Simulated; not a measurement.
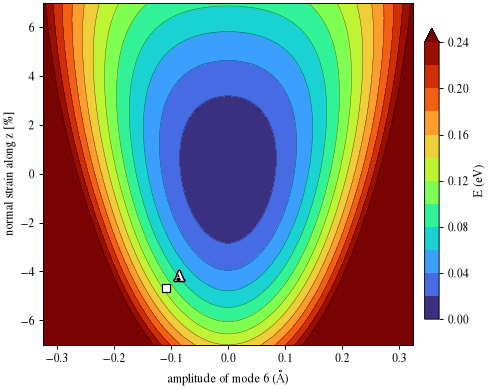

BiTe (Fm-3m, No. 225; 2 atoms in the cell). 
- The energy is mapped over a normal mode and a strain (zone-centre modes of the 2-atom cell of this scan) (x, y and z along the cube axes).
- The first coordinate is: amplitude of mode 6 (87 cm⁻¹), largest displacement in the unstrained cell; the second: normal strain along z.
- Nothing is relaxed (the pattern is fixed in fractional coordinates).
- Grid: 7 × 7 points; 28 points were computed and 21 follow by symmetry.
- Points are written as (first, second).
- Energies: eV per cell, counted from the lowest grid point.
- These are results of an electronic-structure code, DFT PBE, scalar-relativistic, plane waves, PAW, not measurements. Settings: cutoff 420 eV, k-mesh 12×12×12, gaussian smearing 0.15 eV, no spin polarisation.

The picture shows filled contours, one colour for all values above the top of the scale, the point A. Between grid points the surface is interpolated.

> Is A at rest? If not, where is it pushed?

A, at (−0.108 Å, −4.67 %), is not a stationary point. The computed force is 1.1 eV for each Å towards larger values of the first coordinate and 0.032 eV for each 1 % towards larger values of normal strain along z.

Run time: the run behind this (2 atoms in its input) took 8.2 min on one thread of Arm Neoverse V2. Command: `dft run input.yaml --threads 1 --pin off --max-ram 2048MiB --backend cpu --events-out ev --progress --plain --runs-dir out`. The host was shared, and the program was a development build.
